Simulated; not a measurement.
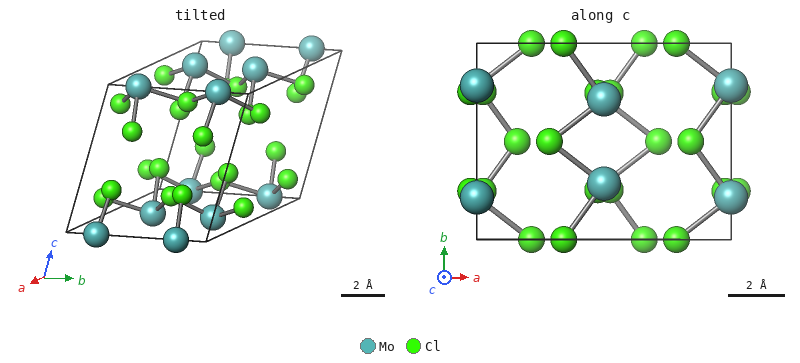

The crystal in a ball-and-stick representation, seen slightly off an axis and along the c axis. The conventional unit cell is drawn as a box. Cell: a = 12.36 Å, b = 7.07 Å, c = 8.30 Å, α = 90.00°, β = 132.13°, γ = 90.00°.

It derives from a structure as deposited in the Crystallography Open Database, with elements exchanged, so it need not be a known form of the compound. The cell was then strained or its atoms displaced on purpose. The program was used for an electronic-structure calculation on it.

**Characterise what is shown.**

The structure is one of MoCl4. It belongs to space group C2/m (No. 12) and has a base-centred monoclinic lattice. The cell has 20 atoms, namely 4 Mo, 16 Cl. Mo is coordinated by six Cl in a distorted octahedral arrangement at about 2.4 to 2.5 Å. Cl takes three kinds of site: 4i with two Mo in a bent arrangement at about 2.5 Å; 8j with one Mo at about 2.4 Å; 4i with two Mo in a bent arrangement at about 2.5 Å. Not all metal-metal contacts are counted. The bonds build MoCl4 chains along [010].

The numbers come from DFT PBE+D3(BJ), scalar-relativistic, plane waves, PAW, using 420 eV cutoff, k-points about 0.19 Å⁻¹ apart, Gaussian smearing of 0.1 eV, collinear spins.

**Which atoms carry magnetic moments in this run, and how do they order?**

The state reached is ferromagnetic. Sizes: Mo 0.6 μB; net moment 2.0 μB in the run's cell of 10 atoms.

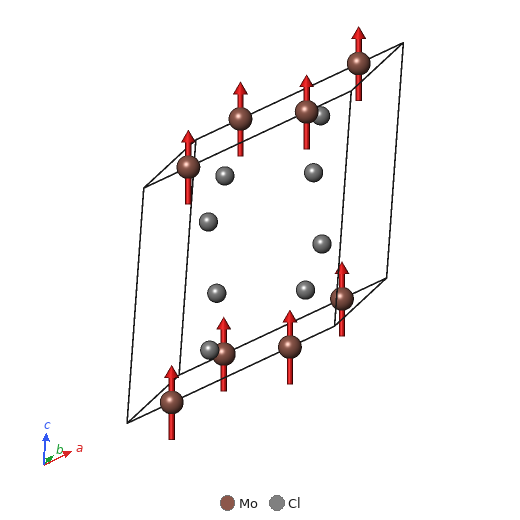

Site moments above 0.25 μB as arrows, small induced ones on non-metal atoms left out (red along the largest or up, blue against, purple across). The run's cell of 10 atoms is drawn in a reduced setting, so axes and origin can differ from the first picture.

**Predict the gap.**

A metal: bands cross the Fermi level.

**Is the structure in equilibrium?**

No. The largest force is 1.53 eV/Å, on Cl. The pressure is -5.6 GPa, so the cell would contract.

Time and hardware: the PBE+D3(BJ) single point behind this (10 atoms in its input) took 3.1 min on 2 threads of Arm Neoverse N1, with a peak memory of 1.4 GiB. Launch command: `dft run input.yaml --threads 2 --pin off --max-ram 3584MiB --backend cpu --events-out ev --progress --plain --runs-dir out`. The host was shared with other jobs. The program was a development build.
